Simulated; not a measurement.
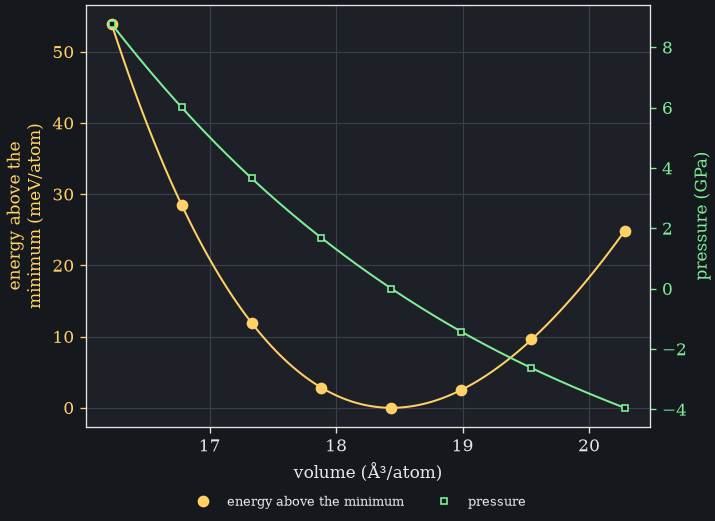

Plotted: energy above the minimum and pressure against volume for SrC₂, space group I4/mmm (No. 139).

Cell as given: a = 4.424 Å, b = 4.424 Å, c = 4.424 Å, α = 125.52°, β = 125.52°, γ = 80.68°; 3 atoms.

Calculation: third-order Birch-Murnaghan fit to density functional energies at scaled volumes of the given relaxed cell, shape and atoms relaxed at each volume (as far as symmetry leaves them free); energies count from the fitted minimum; plane waves with PAW datasets, Γ-centred k mesh. Level: PBEsol, no spin polarisation.

| setting | value |
| --- | --- |
| wave cutoff | 420 eV |
| k mesh | 10×10×10 |
| occupations | Gaussian |
| smearing width | 0.02 eV |

Tabulate the plotted points.

```tsv
volume (Å³/atom)	energy above the minimum (meV/atom)	pressure (GPa)
16.225	53.9	8.77
16.778	28.5	6.01
17.331	11.9	3.66
17.884	2.8	1.68
18.437	0.0	0.00
18.991	2.5	-1.43
19.544	9.6	-2.63
20.281	24.8	-3.95
```

Timing: 8 of the runs behind this (inputs of 3 atoms) needed 19 to 35 s of wall time each (median 20 s), on one thread of Arm Neoverse N1 or Arm Neoverse V2. The hosts were shared with other jobs. The program was a development build.
